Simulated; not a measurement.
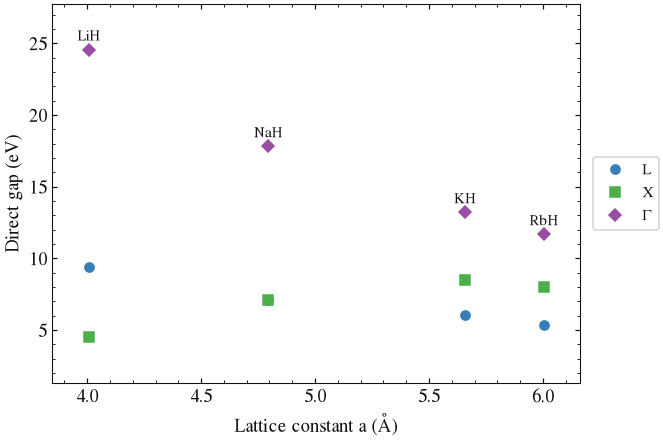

Direct gap at each named k point, for four rocksalt crystals against the lattice constant, each in a cell relaxed with r2SCAN. All by the program with dielectric-dependent PBE0, without spin-orbit coupling, no moments; potentials: built-in PAW set.

Question: How does the value at Γ change from Li to Rb?

Answer: LiH 24.56, NaH 17.80, KH 13.20 and RbH 11.67 eV: it falls at each step to the heavier element.

```
compound  a (Å)  k mesh  L (eV)  X (eV)  Γ (eV)  smallest gap found (eV)
     LiH  4.007   8×8×8    9.42    4.51   24.56                     4.51
     NaH  4.795   6×6×6    7.08    7.12   17.80                     6.08
      KH  5.658   6×6×6    6.07    8.49   13.20                     6.07
     RbH  6.004   6×6×6    5.36    8.02   11.67                     5.36
```

The k mesh is thin for exact exchange. The PAW data sets were made with another functional. In NaH the smallest gap is indirect or lies off these points.

Time and hardware: 4 timed runs behind this (inputs of 2 atoms) took 12 s to 2.6 min of wall time each, on 2 threads of AMD EPYC 7R13 (Zen 3), where recorded, plus one NVIDIA H100 GPU for one of the runs. Some hosts were shared with other jobs. The program was a development build.
